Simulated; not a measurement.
HfZrC2 (space group P4/mmm, No. 123). Coordinates: the end point of a relaxation with the program, DFT PBE, scalar-relativistic, plane waves, PAW.

```
Zr Hf C
1.0
     3.30942    0.00000    0.00000
     0.00000    3.30942    0.00000
     0.00000    0.00000    4.68013
Zr Hf C
1 1 2
Direct
  0.50000 0.50000 0.50000
  0.00000 0.00000 0.00000
  0.00000 0.00000 0.50000
  0.50000 0.50000 0.00000
```

Describe how the polyhedra about Zr are linked (bonds: C–Zr below 2.6 Å).

Zr: ZrC6 octahedron, sharing corners with six neighbours and edges with four neighbours.

They form a three-dimensional framework of corner- and edge-sharing octahedra.

Centre to centre across a shared corner: 4.68 Å; across a shared edge: 3.31 Å.

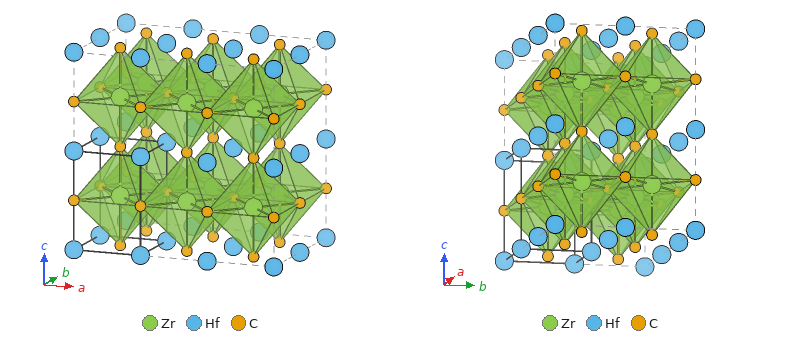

Polyhedra are drawn about Zr (bonds: C–Zr below 2.6 Å); other atoms are plain spheres. Two views of the same piece.

Timing: the PBE cell relaxation behind this (4 atoms in its input) took 21 s of wall time on 2 threads of Intel Xeon 6975P-C (Granite Rapids), with a peak memory of 0.61 GiB. The host was shared, so the time is rough. The program was a development build.
